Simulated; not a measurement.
## Electronic structure of Ti$_{2}$Co in real space

```xyz
12
Lattice="0.0000 3.4895 3.4895 6.9790 0.0000 0.0000 0.0000 3.4895 -3.4895" Properties=species:S:1:pos:R:3 pbc="T T T"
Ti    0.0000    0.9520   -0.9520
Ti    3.4895    4.4415   -0.9520
Ti    3.4895    2.6967   -2.6967
Ti    0.0000    2.6967    0.7928
Ti    1.9039    2.5375   -0.7928
Ti    5.3935    6.0271   -0.7928
Ti    1.5856    4.2823   -2.5375
Ti    5.0751    4.2823    0.9520
Co    6.1066    3.4895   -1.7448
Co    2.6171    3.4895    1.7448
Co    4.3619    1.7448    0.0000
Co    0.8724    5.2343    0.0000
```

Space group Ima2; not relaxed (largest force 0.8 eV/Å); spin-polarised.

Method: DFT PBEsol, scalar-relativistic, plane waves, PAW.

Core electrons are frozen (PAW), and the valence fields are smoothed inside the atomic spheres.

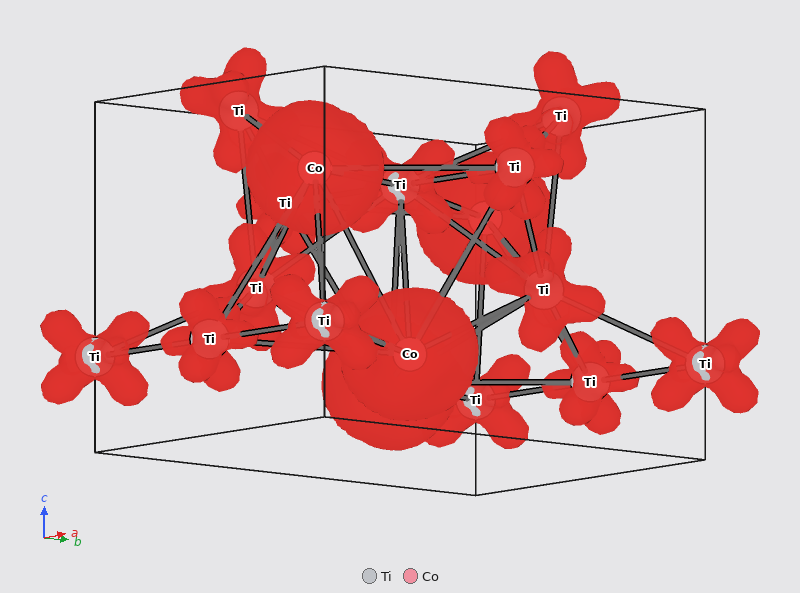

Figure 1. Isosurfaces of the spin density at +0.03 (red) and −0.03 e/Å³ (blue), seen at an oblique angle. Sticks mark near contacts.

Question: Which atoms carry the moments, and with what signs?

Answer: The largest spin moments sit on Co: +0.8 μB (×4) in one cell of 12 atoms, with smaller moments on other sites: Ti (up to +0.06 μB): parallel moments (a ferromagnetic arrangement) in this solution. The cell of the calculation (6 atoms) carries 1.8 μB of net spin moment. Only one sign reaches the isovalue.

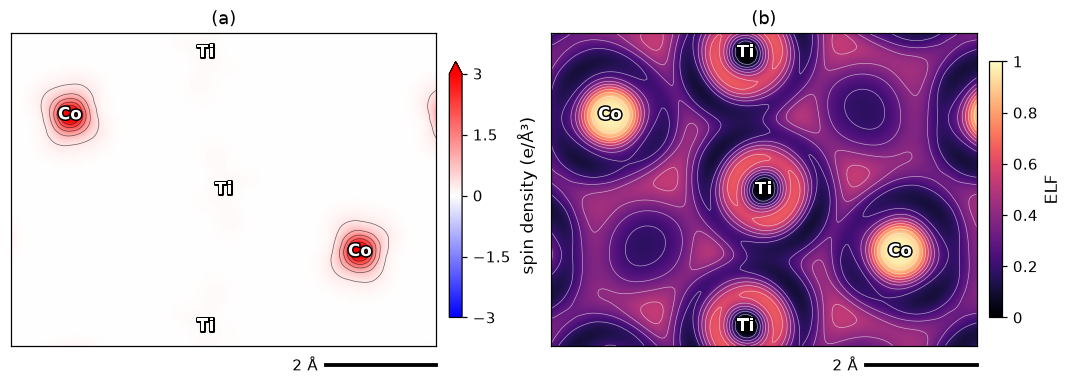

Figure 2. (a) spin density; (b) electron localisation function on the (100) plane of the conventional cell.

Question: What does the map show?

Answer: The section cuts through Ti and Co sites.
Ti–Ti (2.49 Å): the ELF is about 0.15 at the midpoint (no shared electron pair shows on this line).
Ti–Co (2.70 Å): the ELF is about 0.25 at the midpoint; no shared electron pair shows on this line.
Ti–Co (3.09 Å): the ELF is about 0.40 at the midpoint.
The features right at Ti and Co lie inside the PAW spheres, where the map follows smoothed inner orbitals and isn't to be read closely.

Question: Metal or insulator at this level of theory?

Answer: It is gapless in this calculation (a metal or semimetal).

Run time: the PBEsol single point behind this (6 atoms in its input) took 2.5 min of wall time on 2 threads of Intel Xeon 6975P-C (Granite Rapids), with a peak memory of 1.8 GiB. Command: `dft run input.yaml --threads 2 --pin off --max-ram 5120MiB --backend cpu --events-out ev --progress --plain --runs-dir out`. The host was shared with other jobs. The program was a development build.
